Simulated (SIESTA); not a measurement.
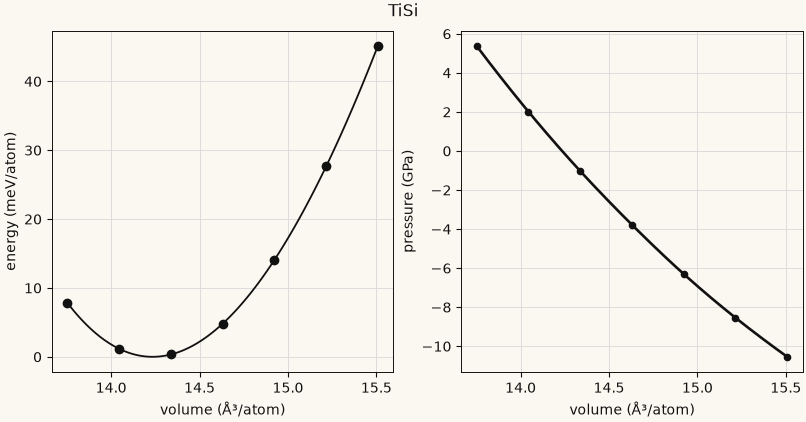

The figure shows the energy and pressure against volume for TiSi, space group Cmmm (No. 65).

Cell as given: a = 2.790 Å, b = 2.790 Å, c = 3.804 Å, α = 90.00°, β = 90.00°, γ = 98.76°; 2 atoms.

Computed with SIESTA 5.4.2: DFT in numerical atomic orbitals with pseudopotentials, no spin polarisation; energies at scaled volumes of the given cell, shape and fractions fixed, counted from the fit's minimum, third-order Birch-Murnaghan fit. Level: PBEsol.

- k mesh: 10×10×7
- occupations: Fermi–Dirac
- smearing width: 0.05 eV
- potentials: PseudoDojo 0.4 standard, converted to PSML, two zetas on semicore shells
- program settings: basis DZP, mesh cutoff 800 Ry

> How stiff is the solid, and where is its volume at rest?

A third-order Birch–Murnaghan fit gives V0 = 14.23 Å³/atom, B0 = 146 GPa and B′ = 3.9.

> Read off the course of the pressure.

It falls from 5.37 GPa at volume 13.75 Å³/atom to −10.54 GPa at 15.51 Å³/atom, and changes sign near 14.24 Å³/atom.

Limits of the calculation: mulliken charges mean little with such far-reaching orbitals; the atomic fractions, and in a volume scan the shape, are frozen while scaling, which makes layered, chain and framework solids too stiff.

The computed values:

| volume (Å³/atom) | energy (meV/atom) | pressure (GPa) |
| --- | --- | --- |
| 13.75 | 7.84 | 5.37 |
| 14.04 | 1.17 | 2.01 |
| 14.34 | 0.35 | −1.03 |
| 14.63 | 4.78 | −3.78 |
| 14.92 | 14.03 | −6.30 |
| 15.22 | 27.64 | −8.54 |
| 15.51 | 45.12 | −10.54 |

Cost: the PBEsol equation of state behind this (2 atoms in its input) took 9.7 min of wall time on one thread of Arm Neoverse V2. The host was shared, so the time is rough.
